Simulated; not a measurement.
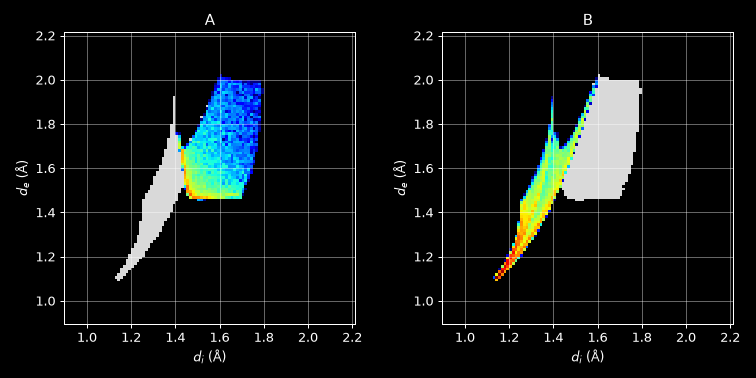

Fingerprint plots of the Hirshfeld surface computed for one P$_{2}$ unit (covalently bonded non-metal atoms) in TmNi2P2 in space group I4/mmm, each panel colouring one kind of contact over the whole plot in grey. The kinds are P···Ni, P···Tm, in shuffled order.

The surface is where the fragment's share of the procrystal density (the sum of the densities of spherically averaged neutral Hartree-Fock atoms) equals one half. d_i and d_e are the distances from the surface to the nearest nucleus inside and outside. From Rb on the atoms have core potentials, so only their outer electrons count.

The cell is taken from a calculation's input that goes back to an entry of the Crystallography Open Database (an earlier step may have relaxed or displaced it).

```cif
data_structure
_symmetry_space_group_name_H-M 'I4/mmm'
_symmetry_Int_Tables_number 139
_cell_length_a 3.8230
_cell_length_b 3.8230
_cell_length_c 9.3100
_cell_angle_alpha 90.000
_cell_angle_beta 90.000
_cell_angle_gamma 90.000
_cell_volume 136.07
loop_
_atom_site_label
_atom_site_type_symbol
_atom_site_symmetry_multiplicity
_atom_site_Wyckoff_symbol
_atom_site_fract_x
_atom_site_fract_y
_atom_site_fract_z
_atom_site_occupancy
Tm1 Tm 2 a 0.00000 0.00000 0.00000 1
Ni1 Ni 4 d 0.00000 0.50000 0.25000 1
P1 P 4 e 0.00000 0.00000 0.37500 1
```

### Which panel shows which contact, and what share of the surface does each take?

A: P···Tm, 34 % of the area, smallest d_i + d_e about 2.9 Å. B: P···Ni, 66 % of the area, smallest d_i + d_e about 2.2 Å.

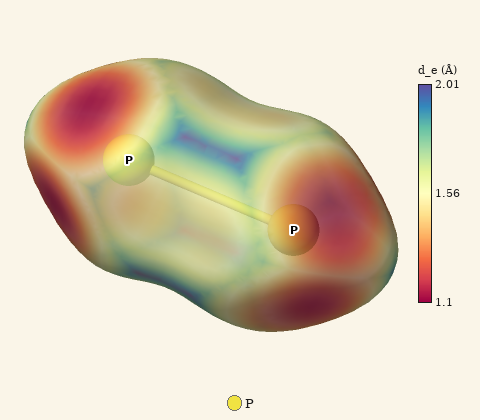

Hirshfeld surface computed for one P$_{2}$ unit (covalently bonded non-metal atoms) in TmNi₂P₂ (I4/mmm), coloured by d_e.

The calculation behind this (5 atoms in its input) lasted 1.9 s of wall time on 2 threads (processor not recorded). The program was a development build.
